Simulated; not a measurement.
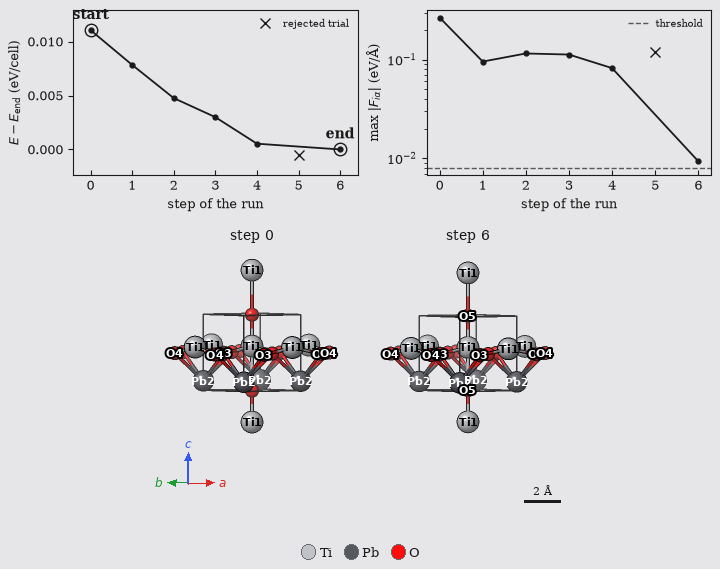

First and last geometry of a relaxation of solid TiPbO$_{3}$ (set up in P4mm), with the history of the run. Style: ball-and-stick. Shown: the cell of the calculation, from a free direction.

Case: biaxial strain in the a-b plane of +1.0 %; c and atoms relaxed.

Computed with DFT PBEsol, scalar-relativistic, plane waves, PAW.

The input:
```yaml
crystal:
  lattice:
    - [3.8975370119, 0.0, 0.0]
    - [0.0, 3.8975370119, 0.0]
    - [0.0, 0.0, 4.2422674506]
  atoms:
    - { symbol: Ti, position: [0.5, 0.5, 0.5830608239] }
    - { symbol: Pb, position: [0.0, 0.0, 0.123408145] }
    - { symbol: O, position: [0.0, 0.5, 0.4940329011] }
    - { symbol: O, position: [0.5, 0.0, 0.4940329011] }
    - { symbol: O, position: [0.5, 0.5, 0.9956652388] }
basis:
  ecutwfc: 420
kpoints:
  mp_grid: { grid: [8, 8, 6] }
hamiltonian:
  xc: pbesol
scf:
  occupations: { method: gaussian, width: 0.02 }
output:
  forces: true
  stress: true
  eigenvalues: true
relax:
  adjacent_minimum: "off"
  f_tol: 0.008
  max_steps: 40
  cell: { stress_tol: 0.015, fix: [a, b, gamma] }
```

Run as
```bash
dft run input.yaml --threads 1 --pin off --max-ram 2560MiB --backend cpu --events-out ev --progress --plain --runs-dir out
```

Read the history and describe the run.

Answer. The run was cut off at its time limit before the relaxation converged, so the last structure is only a point on the way. The largest moves relative to the cell, 0.026 Å, are those of Ti1 and O5. O5 goes along +c. By element the largest moves are O 0.026 Å, Ti 0.026 Å, Pb 0.025 Å. The volume changes by −1.9 %, with a = b unchanged at 3.898 Å, c 4.242 → 4.160 Å (−1.9 %). Near-neighbour distances that change, for instance: Ti1–O5 2.492 → 2.392 Å, Ti1–O5 (another image) 1.750 → 1.768 Å, Ti1–O3 1.985 → 1.977 Å, Pb2–O3 2.504 → 2.508 Å. Among the angles between lasting bonds that change: Ti1–O3–Ti1 158.1° → 160.7°, O3–Ti1–O3 158.1° → 160.7°. The space group stays P4mm (No. 99). Over 5 accepted moves (6 points after the start) the energy falls by 11.1 meV per cell of the calculation. Largest force component: 0.27 eV/Å at the start, 0.0093 eV/Å at the end. Pressure: −2.33 GPa at the start and −1.00 GPa at the end. The line search rejected the trial step at point 5 of the run, counted from 0. Cost: 5.6 min on 1 thread of AMD EPYC 7571 (shared host), peak memory 0.48 GiB.
